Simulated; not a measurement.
System: Ti₃AlN, space group Pm-3m (No. 221).

Structure:
```
Ti Al N
1.0
     4.09049    0.00000    0.00000
     0.00000    4.09049    0.00000
     0.00000    0.00000    4.09049
Ti Al N
3 1 1
Direct
  0.50000 0.00000 0.50000
  0.50000 0.50000 0.00000
  0.00000 0.50000 0.50000
  0.00000 0.00000 0.00000
  0.50000 0.50000 0.50000
```

Method: harmonic phonon frequencies at the zone centre with atoms at rest in the given cell, without the long-range term of polar modes, the three translations left out, imaginary frequencies are negative; plane waves with PAW datasets, Γ-centred k mesh. Level: PBE, no spin polarisation.

- wave cutoff: 420 eV
- k mesh: 10×10×10
- occupations: Fermi–Dirac
- smearing width: 0.15 eV
- pressure: 5 GPa
- phonon method: linear response

Describe the result: the zone-centre optical phonon frequencies (the three acoustic modes are left out).

No frequency is imaginary, so the structure is stable to these displacements (zone-boundary modes weren't tested here). The highest mode lies at 661.6 cm⁻¹. The optical modes lie at 203.2 (×3), 261.0 (×3), 278.4 (×3), 661.6 (×3) cm⁻¹.

```
frequency (cm⁻¹)
           203.2
           203.2
           203.2
           261.0
           261.0
           261.0
           278.4
           278.4
           278.4
           661.6
           661.6
           661.6
```

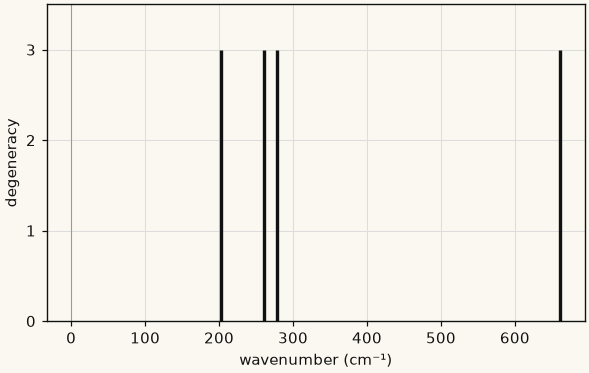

Caveats: metal sensitive to the k mesh.

Run time: the PBE phonon run behind this needed 54 s of wall time on 2 threads of Intel Xeon 6975P-C (Granite Rapids), with a peak memory of 1.8 GiB. The command was `dft run input.yaml --threads 2 --pin off --max-ram 7168MiB --backend cpu --events-out ev --progress --plain --runs-dir out`. The host was shared, so the time is rough. The program was a development build.
